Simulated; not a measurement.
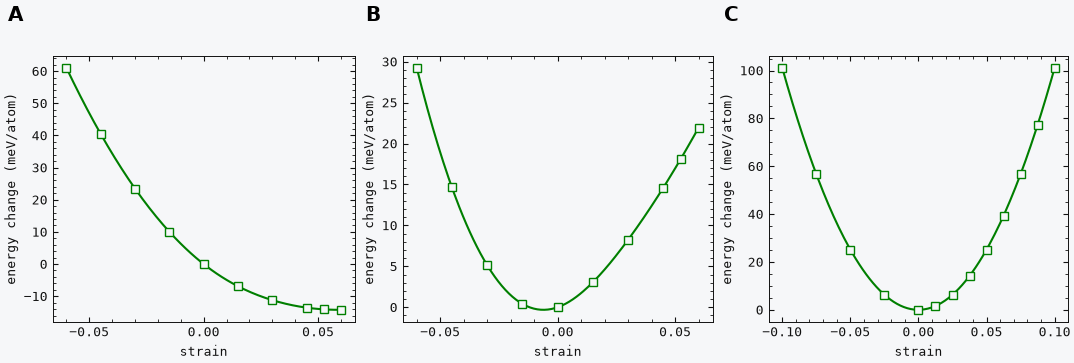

Each panel shows the energy change against strain for one of these solids: C, Fd-3m (No. 227), 5.7 Å³/atom, strain pattern [0, 0, 0, 1, 0, 0]; Tl, P6_3/mmc (No. 194), 28.6 Å³/atom, strain pattern [0, 0, 1, 0, 0, 0]; Zn, P6_3/mmc (No. 194), 15.2 Å³/atom, strain pattern [0, 1, 0, 0, 0, 0].

Computed with an electronic-structure code: homogeneous strain of a crystal along one Voigt pattern with engineering shear, fractional coordinates fixed, by plane-wave density functional theory with PAW datasets, free energies less that of the undisturbed cell, pressure positive in compression; scalar-relativistic. Level: PBE, no spin polarisation.

> Match the panels to the solids.

A is Tl (energy change from −14.22 meV/atom to 61.09 meV/atom); B is Zn (energy change from 0.00 meV/atom to 29.27 meV/atom); C is C (energy change from 0 meV/atom to 101 meV/atom).

For C, limits of the calculation: reference crystal is not relaxed.

For Tl, limits of the calculation: reference crystal is not relaxed.

For Zn, limits of the calculation: reference crystal is not relaxed.

Timing: 29 of the runs behind this (PBE single point; inputs of 2 atoms) took 0.8 to 21 s of wall time each (median 10 s), on one thread of various Arm Neoverse and Intel Xeon processors. The hosts were shared, so the times are rough. The program was a development build.
